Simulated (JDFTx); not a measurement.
# LiBr (Fm-3m) in JDFTx: reference runs

Reference runs on LiBr: the cell as given.

Program: JDFTx 1.7.0 (patched build). These are calculated values, not measurements. Logs are shortened: lines on timing, memory, paths and dates and some standing lists are left out, and cuts for length are marked. The log counts tension as positive stress, the text compression.

## Step 1: The crystal as given

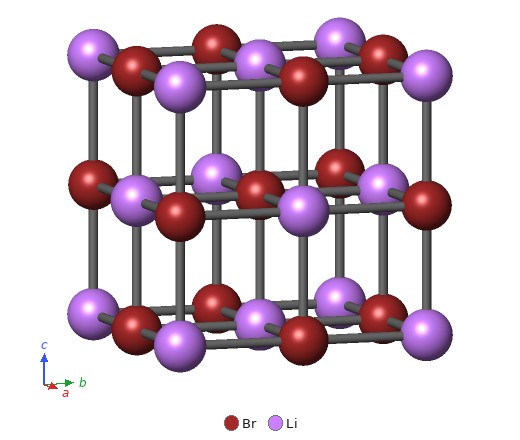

The structure, seen slightly off an axis (bromine red, lithium purple).

## Step 2: Single point, PBEsol

The input, LiBr.in:

```
lattice \
    0.0000000000     5.1979751647     5.1979751647 \
    5.1979751647     0.0000000000     5.1979751647 \
    5.1979751647     5.1979751647     0.0000000000
coords-type Lattice
ion Br     0.5000000000     0.5000000000     0.5000000000 1
ion Li     0.0000000000     0.0000000000     0.0000000000 1

ion-species pseudo/Br.upf
ion-species pseudo/Li.upf
elec-cutoff 37 296
elec-ex-corr gga-PBEsol
kpoint-folding 8 8 8
elec-smearing Fermi 0.0018374661
elec-n-bands 10
electronic-SCF nIterations 100 energyDiffThreshold 1e-09
electronic-minimize nIterations 30 energyDiffThreshold 1e-7
converge-empty-states yes
forces-output-coords Cartesian

dump-name run.$VAR
dump End Ecomponents EigStats BandEigs Kpoints Forces Stress
```

Potentials or basis: PseudoDojo-SR-PBEsol-0.4.1-standard with smoothed tails.

Started as:

```bash
jdftx -c 1 -i LiBr.in -o LiBr.out
```

What it wrote:

```text
*************** JDFTx 1.7.0 (patched build) ***************

[... 9 lines left out ...]
---------- Initializing the Grid ----------
R =
[            0      5.19798      5.19798  ]
[      5.19798            0      5.19798  ]
[      5.19798      5.19798            0  ]
unit cell volume = 280.888
G =
[  -0.604388   0.604388   0.604388  ]
[   0.604388  -0.604388   0.604388  ]
[   0.604388   0.604388  -0.604388  ]
Minimum fftbox size, Smin = [  60  60  60  ]
Chosen fftbox size, S = [  60  60  60  ]

---------- Initializing tighter grid for wavefunction operations ----------
R =
[            0      5.19798      5.19798  ]
[      5.19798            0      5.19798  ]
[      5.19798      5.19798            0  ]
unit cell volume = 280.888
G =
[  -0.604388   0.604388   0.604388  ]
[   0.604388  -0.604388   0.604388  ]
[   0.604388   0.604388  -0.604388  ]
Minimum fftbox size, Smin = [  44  44  44  ]
Chosen fftbox size, S = [  48  48  48  ]

---------- Exchange Correlation functional ----------
Initalized PBEsol GGA exchange.
Initalized PBEsol GGA correlation.

---------- Setting up pseudopotentials ----------
Width of ionic core gaussian charges (only for fluid interactions / plotting) set to 0

Reading pseudopotential file 'pseudo/Br.upf':
  'Br' pseudopotential, 'PBESOL' functional
  Generated using ONCVPSP code by D. R. Hamann
  7 valence electrons, 2 orbitals, 6 projectors, 1001 radial grid points, with lMax = 2
    4S    l: 0   occupation:  2.0   eigenvalue: -0.739906
    4P    l: 1   occupation:  5.0   eigenvalue: -0.288675
  Core radius for overlap checks: 1.88 bohrs.

Reading pseudopotential file 'pseudo/Li.upf':
  'Li' pseudopotential, 'PBESOL' functional
  Generated using ONCVPSP code by D. R. Hamann
  3 valence electrons, 2 orbitals, 4 projectors, 1001 radial grid points, with lMax = 1
    1S    l: 0   occupation:  2.0   eigenvalue: -1.887917
    2S    l: 0   occupation:  1.0   eigenvalue: -0.103704
  Core radius for overlap checks: 1.34 bohrs.

Initialized 2 species with 2 total atoms.

Folded 1 k-points by 8x8x8 to 512 k-points.

---------- Setting up k-points, bands, fillings ----------
Reduced to 29 k-points under symmetry.
Computing the number of bands and number of electrons
Calculating initial fillings.
nElectrons:  10.000000   nBands: 10   nStates: 29

----- Setting up reduced wavefunction bases (one per k-point) -----
average nbasis = 3019.205 , ideal nbasis = 3019.459

---------- Setting up ewald sum ----------
Optimum gaussian width for ewald sums = 2.360830 bohr.
Real space sum over 1331 unit cells with max indices [  5  5  5  ]
Reciprocal space sum over 2197 terms with max indices [  6  6  6  ]

---------- Allocating electronic variables ----------
Initializing wave functions:  linear combination of atomic orbitals
Note: number of bands (10) exceeds available atomic orbitals (6)
Br pseudo-atom occupations:   s ( 2 )  p ( 5 )
Li pseudo-atom occupations:   s ( 2 1 )
	FillingsUpdate:  mu: +0.224687600  nElectrons: 10.000000
LCAOMinimize: Iter:   0  F: -20.7855372481583700  |grad|_K:  1.876e-03  alpha:  1.000e+00
	FillingsUpdate:  mu: +0.218930090  nElectrons: 10.000000
LCAOMinimize: Iter:   1  F: -20.7892199130446826  |grad|_K:  2.230e-05  alpha:  7.041e-01  linmin:  1.611e-01  cgtest: -3.514e-01
	FillingsUpdate:  mu: +0.218950174  nElectrons: 10.000000
LCAOMinimize: Iter:   2  F: -20.7892205007299928  |grad|_K:  8.066e-06  alpha:  9.489e-01  linmin: -7.088e-04  cgtest:  3.832e-01
LCAOMinimize: Encountered beta<0, resetting CG.
	FillingsUpdate:  mu: +0.218973487  nElectrons: 10.000000
LCAOMinimize: Iter:   3  F: -20.7892205659929523  |grad|_K:  1.322e-07  alpha:  6.918e-01  linmin: -9.362e-04  cgtest:  2.268e-03
LCAOMinimize: Converged (|Delta F|<1.000000e-06 for 2 iters).

-------- Electronic minimization -----------
Will mix electronic density at each iteration.
	FillingsUpdate:  mu: +0.218973487  nElectrons: 10.000000
	FillingsUpdate:  mu: +0.200192395  nElectrons: 10.000000
SCF: Cycle:  0   F: -20.811740130414670   dF: -2.252e-02   |Residual|: 5.865e-02   |deigs|: 1.907e-01
	FillingsUpdate:  mu: +0.196033295  nElectrons: 10.000000
SCF: Cycle:  1   F: -20.816278733801163   dF: -4.539e-03   |Residual|: 2.060e-02   |deigs|: 1.100e-02
	FillingsUpdate:  mu: +0.193630983  nElectrons: 10.000000
SCF: Cycle:  2   F: -20.816975459423606   dF: -6.967e-04   |Residual|: 5.035e-03   |deigs|: 5.757e-03
	FillingsUpdate:  mu: +0.193152437  nElectrons: 10.000000
SCF: Cycle:  3   F: -20.816979311228302   dF: -3.852e-06   |Residual|: 7.637e-04   |deigs|: 1.494e-03
	FillingsUpdate:  mu: +0.193124423  nElectrons: 10.000000
SCF: Cycle:  4   F: -20.816979724597729   dF: -4.134e-07   |Residual|: 3.375e-04   |deigs|: 2.303e-04
	FillingsUpdate:  mu: +0.193174349  nElectrons: 10.000000
SCF: Cycle:  5   F: -20.816979804360788   dF: -7.976e-08   |Residual|: 4.063e-05   |deigs|: 8.689e-05
	FillingsUpdate:  mu: +0.193182045  nElectrons: 10.000000
SCF: Cycle:  6   F: -20.816979815387654   dF: -1.103e-08   |Residual|: 2.292e-05   |deigs|: 4.151e-05
	FillingsUpdate:  mu: +0.193189878  nElectrons: 10.000000
SCF: Cycle:  7   F: -20.816979818682100   dF: -3.294e-09   |Residual|: 4.272e-06   |deigs|: 3.405e-05
	FillingsUpdate:  mu: +0.193189607  nElectrons: 10.000000
SCF: Cycle:  8   F: -20.816979819590994   dF: -9.089e-10   |Residual|: 1.516e-06   |deigs|: 3.195e-05
	FillingsUpdate:  mu: +0.193189784  nElectrons: 10.000000
SCF: Cycle:  9   F: -20.816979819934566   dF: -3.436e-10   |Residual|: 6.164e-07   |deigs|: 3.635e-05
SCF: Converged (|Delta E|<1.000000e-09 for 2 iters).

Setting wave functions to eigenvectors of Hamiltonian
Converging empty states (this may take a while): |deigs|: 5.003e-04

# Stress tensor in Cartesian coordinates [Eh/a0^3]:
[  4.44567e-05            0            0  ]
[            0  4.44567e-05            0  ]
[            0            0  4.44567e-05  ]

# Ionic positions in lattice coordinates:
ion Br   0.500000000000000   0.500000000000000   0.500000000000000 1
ion Li   0.000000000000000   0.000000000000000   0.000000000000000 1

# Forces in Cartesian coordinates:
force Br  -0.000000000000000   0.000000000000000  -0.000000000000000 1
force Li  -0.000000000000000   0.000000000000000   0.000000000000000 1

# Energy components:
   Eewald =      -14.9909710794173776
       EH =        3.2489953122749737
     Eloc =      -11.7306357478067529
      Enl =       -2.2623170089754927
      Exc =       -6.8072122909229531
 Exc_core =        2.1674715996969636
       KE =        9.5576893952160784
-------------------------------------
     Etot =      -20.8169798199345664
       TS =        0.0000000000000001
-------------------------------------
        F =      -20.8169798199345664

IonicMinimize: Iter:   0  F: -20.816979819934566  |grad|_K:        nan
IonicMinimize: None of the convergence criteria satisfied after 0 iterations.

#--- Lowdin population analysis ---
# oxidation-state Br -0.564
# oxidation-state Li +0.633

Dumping 'run.eigStats' ...
	eMin: -1.534546 at state 0 ( [ +0.000000 +0.000000 +0.000000 ] spin 0 )
	HOMO: +0.071042 at state 0 ( [ +0.000000 +0.000000 +0.000000 ] spin 0 )
	mu  : +0.193190
	LUMO: +0.246153 at state 0 ( [ +0.000000 +0.000000 +0.000000 ] spin 0 )
	eMax: +0.582398 at state 28 ( [ +0.250000 +0.500000 -0.250000 ] spin 0 )
	HOMO-LUMO gap: +0.175111
	Optical gap  : +0.175111 at state 0 ( [ +0.000000 +0.000000 +0.000000 ] spin 0 )
Done!
[note: mu as printed may lie anywhere between the filled and the empty levels]
```

Wall time 49 s (1 thread of Arm Neoverse V2, shared host); peak memory 0.11 GiB.

What came out:

| Item | Value |
| --- | --- |
| Free energy | -566.4589 eV |
| Pressure | -1.3 GPa |
| Band gap on the k mesh | 4.77 eV, direct |
| Loewdin charges | Br -0.56; Li +0.63 e |
